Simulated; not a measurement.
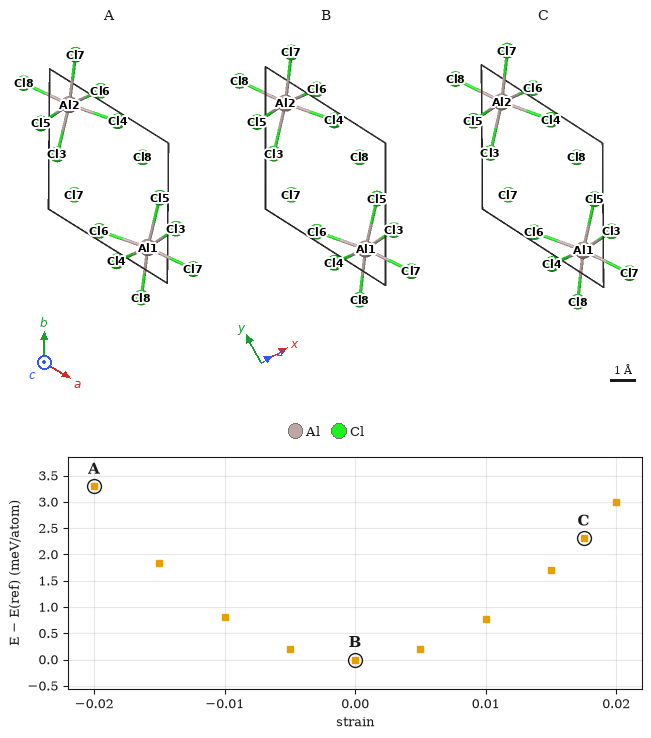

Solid AlCl$_{3}$ (C2/m): the cell is strained along y alone, with the atoms kept at their fractional coordinates. x, y and z are the Cartesian axes of the input. The lettered frames are marked on the plot. A ball-and-stick model of the cell of the calculation, seen along the c axis.

All numbers below come from DFT PBE+D3(BJ), scalar-relativistic, plane waves, PAW. Settings: plane-wave cutoff 420 eV; k-point mesh 6 × 6 × 4; occupations gaussian; smearing width 0.05 eV; no spin polarisation. Energies (free energies at the smearing named) are counted from the relaxed crystal.

Describe the profile.

Answer. The lowest computed point lies at the strain 0.00 (0.00 meV/atom). The end points stand at 3.30 meV/atom (−0.02) and 3.00 meV/atom (0.02). The curvature at zero strain, (1/V) d²E/dε², is about 110 GPa; it is C₂₂ with clamped ions. The distortion keeps the space group C2/m. At the strain −0.02 the cell of the drawing goes a 5.939 → 5.850 Å, b 5.939 → 5.850 Å, α 99.0° → 99.1°, β 99.0° → 99.1°, γ 120.0° → 119.0°.

The computed points:

| strain | E − E(ref) (meV/atom) |
| --- | --- |
| −0.0200 | 3.30 |
| −0.0150 | 1.83 |
| −0.0100 | 0.80 |
| −0.0050 | 0.20 |
| 0.0000 | 0.00 |
| 0.0050 | 0.19 |
| 0.0100 | 0.77 |
| 0.0150 | 1.71 |
| 0.0175 | 2.31 |
| 0.0200 | 3.00 |

Time and hardware: 10 of the runs behind this (PBE+D3(BJ) single point; inputs of 8 atoms) took 5.9 to 8 s of wall time each (median 6.2 s), on 2 threads of Arm Neoverse V2. Launch command: `dft run input.yaml --threads 2 --pin off --max-ram 5120MiB --backend cpu --events-out ev --progress --plain --runs-dir out`. The hosts were shared, so the times are rough. The program was a development build.
